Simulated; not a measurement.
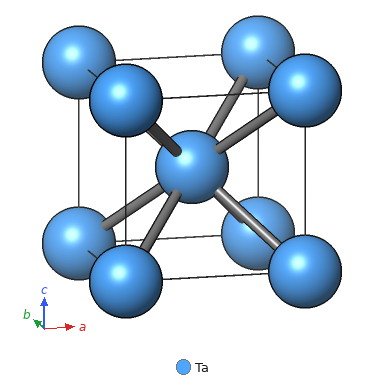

System: Ta, space group Im-3m (No. 229). The picture shows the conventional cell.

The given structure:
```
Ta
1.0
    -1.65128    1.65128    1.65128
     1.65128   -1.65128    1.65128
     1.65128    1.65128   -1.65128
Ta
1
Direct
  0.00000 0.00000 0.00000
```

How it was computed, with an electronic-structure code: volume and cell lengths of one structure relaxed by several density functionals; plane waves with PAW datasets, Γ-centred k mesh. All runs: no spin polarisation.

- occupations: Gaussian
- smearing width: 0.1 eV

The space group named is that of the starting cell.

Predict the volume by functional. The cases: PBEsol; PBE+D3(BJ); PBE.

PBEsol gives 17.652 Å³/atom, PBE+D3(BJ) 17.722 Å³/atom and PBE 18.277 Å³/atom.

| functional | volume (Å³/atom) |
| --- | --- |
| PBEsol | 17.652 |
| PBE+D3(BJ) | 17.722 |
| PBE | 18.277 |

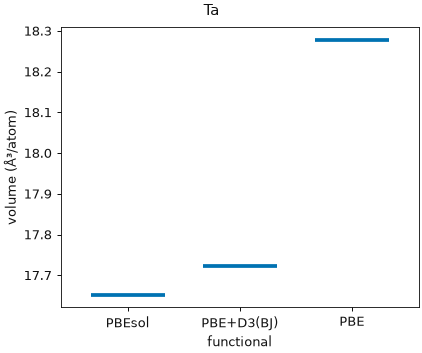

Wall time of the runs, where recorded: PBE cell relaxation, 12 s; PBE+D3(BJ) cell relaxation, 12 s; PBEsol cell relaxation, 14 s. They ran on one thread of Arm Neoverse V1. The times give a sense of scale, and aren't a controlled comparison. The hosts were shared, so the times are rough. The program was a development build.
